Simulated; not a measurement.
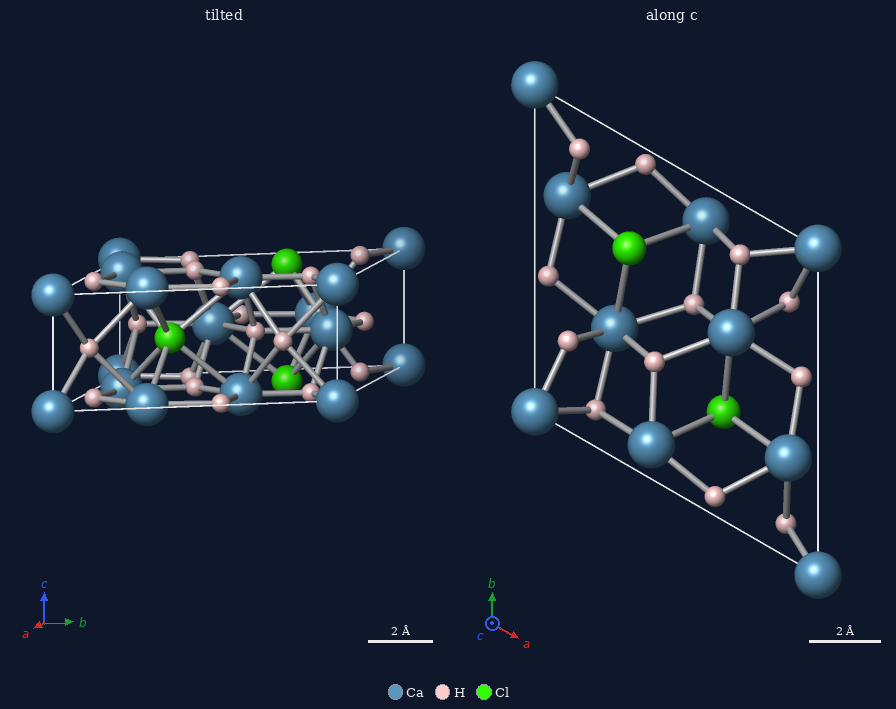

An orthographic ball-and-stick view of the structure, slightly off an axis and along the c axis. Thin lines show the conventional unit cell, with boundary atoms drawn in all their periodic places.

### Read off the composition.

Ca7H12Cl2. The cell holds 7 Ca, 12 H, 2 Cl, counting shared atoms by their share.

### To which lattice type does it belong?

Primitive hexagonal.

### Which atoms are bonded to Cl?

Each Cl has six Ca in a trigonal prismatic arrangement at about 2.9 Å.

### Does the bonding give isolated units, chains, sheets or a framework?

The bonds build a three-dimensional framework.

Origin of the cell: a structure listed in the Materials Project. This is the structure after a relaxation with DFT PBE, scalar-relativistic, plane waves, PAW.

Time and hardware: the PBE cell relaxation behind this (21 atoms in its input) needed 1.9 min of wall time on one thread of Intel Xeon Platinum 8259CL (Skylake/Cascade Lake), with a peak memory of 0.62 GiB. The host was shared, so the time is rough. The program was a development build.
